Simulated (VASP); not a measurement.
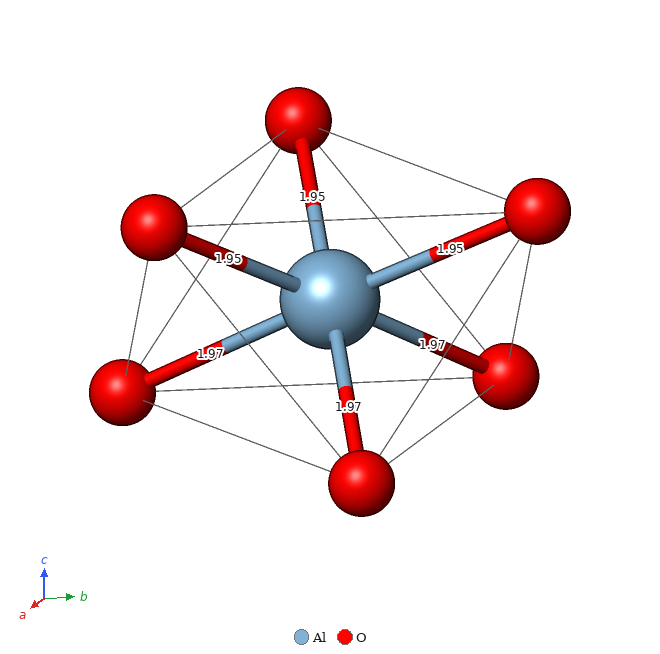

Coordination of Al2 (3a) in Al₂O₃ (R3m); bond lengths in Å. Shape measures S are computed against regular polyhedra or, for capped shapes, the nearer of the equal-edge and equal-bond forms. Origin: the geometry relaxed with VASP, VASP Kohn-Sham DFT of a periodic cell, LDA, VASP PAW LDA potentials, recommended.

Q: What geometry does the central atom have?

A: AlO6: a clearly distorted octahedron (coordination number 6, S = 1.43; next best trigonal prism, S = 16.8).

The LDA cell relaxation behind this (5 atoms in its input) took 3.5 min of wall time on 2 MPI ranks of Intel Xeon Platinum 8175M (Skylake/Cascade Lake). The host was shared with other jobs.
